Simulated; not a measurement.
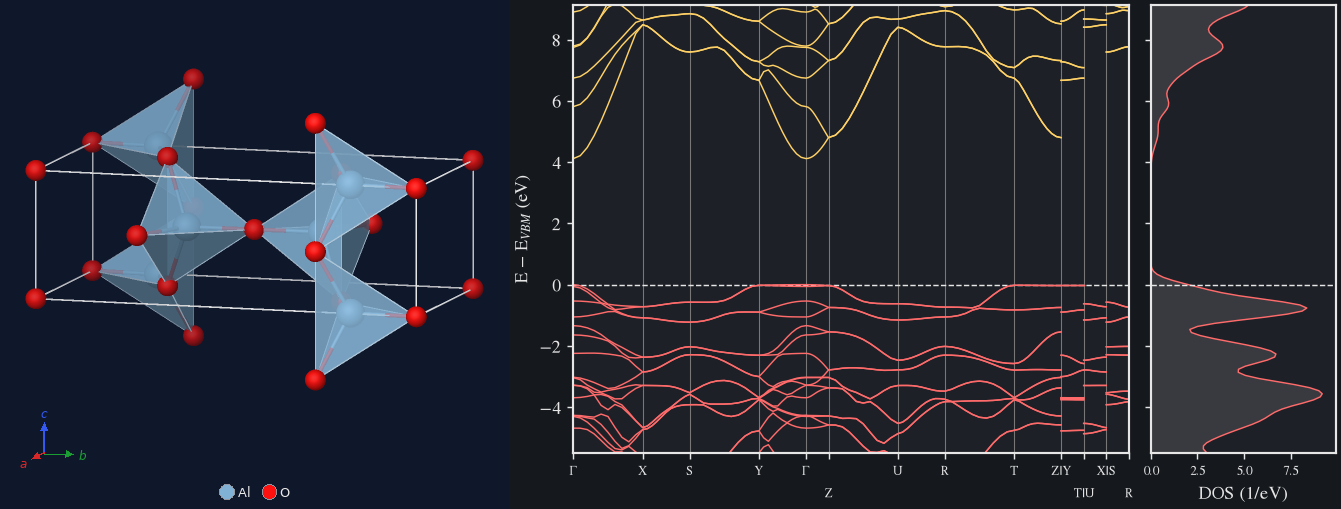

Band structure and density of states, beside the structure. Energies are counted from the top of the valence band. The DOS curve is built from the levels of the k mesh with Gaussians 0.55 eV wide, which also blur the band edges; ripples of that width can come from the mesh.

This input was run:

```yaml
crystal:
  lattice:
    - [4.613777, 0.0, 0.0]
    - [0.0, 9.563279, 0.0]
    - [0.0, 0.0, 3.119862]
  atoms:
    - { symbol: Al, position: [0.982975, 0.824573, 0.0] }
    - { symbol: Al, position: [0.017025, 0.175427, 0.0] }
    - { symbol: Al, position: [0.482975, 0.675427, 0.5] }
    - { symbol: Al, position: [0.517025, 0.324573, 0.5] }
    - { symbol: O, position: [0.5, 0.5, 0.5] }
    - { symbol: O, position: [0.123635, 0.75305, 0.5] }
    - { symbol: O, position: [0.376365, 0.25305, 0.0] }
    - { symbol: O, position: [0.623635, 0.74695, 0.0] }
    - { symbol: O, position: [0.0, 0.0, 0.0] }
    - { symbol: O, position: [0.876365, 0.24695, 0.5] }
hamiltonian:
  xc: r2scan
  pseudopotentials: { kind: paw }
kpoints:
  mp_grid: { grid: [6, 3, 9] }
  band_path:
    path:
      - [[0.0, 0.0, 0.0], [0.0, 0.0, 0.5], [0.5, 0.0, 0.5], [0.5, 0.0, 0.0], [0.0, 0.0, 0.0], [0.0, 0.5, 0.0], [0.0, 0.5, 0.5], [0.5, 0.5, 0.5], [0.5, 0.5, 0.0], [0.0, 0.5, 0.0]]
      - [[0.5, 0.0, 0.0], [0.5, 0.5, 0.0]]
      - [[0.0, 0.5, 0.5], [0.0, 0.0, 0.5]]
      - [[0.5, 0.0, 0.5], [0.5, 0.5, 0.5]]
    npoints: 10
scf:
  occupations: { method: fermi_dirac, width: 0.05 }
  n_extra_bands: 25
output:
  forces: true
  stress: true
  eigenvalues: true
  fatbands: false
  write_density: true
  write_potential: true
  elf: true
  volumetric_format: npy
```

System: Al2O3, space group Pnnm (No. 58), 10 atoms in the cell.

Computed with an electronic-structure code: r2SCAN, built-in PAW, no spin polarisation, no spin-orbit coupling, 6×3×9 k mesh, 500 eV cutoff.

> Metal, semiconductor or insulator, and what is the gap?

An insulator. The gap along this path is 4.12 eV and direct: both edges lie at Γ. At Y the top valence band lies only 0.02 eV lower.

> What are the direct gaps at S, T and Z?

The direct gaps are 8.17 eV at S, 6.76 eV at T and 4.83 eV at Z.

> How much do the top valence band and the lowest conduction band disperse along the path?

The top valence band spans 0.8 eV and the lowest conduction band 4.4 eV.

The PAW data sets were made with another functional. LDA, GGA and most meta-GGA functionals understate gaps. The cell is at −4 GPa in this functional. The usual form of Al2O3 is corundum. In reduced coordinates of the cell that was run, X is (0, 0, 0.5), S is (0.5, 0, 0.5), Y is (0.5, 0, 0), Z is (0, 0.5, 0), U is (0, 0.5, 0.5), R is (0.5, 0.5, 0.5) and T is (0.5, 0.5, 0).

Cost: the r2SCAN band structure behind this (10 atoms in its input) took 22 s (wall time) on 4 threads of Arm Neoverse V1, with a peak memory of 1 GiB. The command was `dft run input.yaml --threads 4 --pin off --max-ram 11264MiB --backend cpu --events-out ev --progress --plain --runs-dir out`. The host was shared, and the program was a development build.
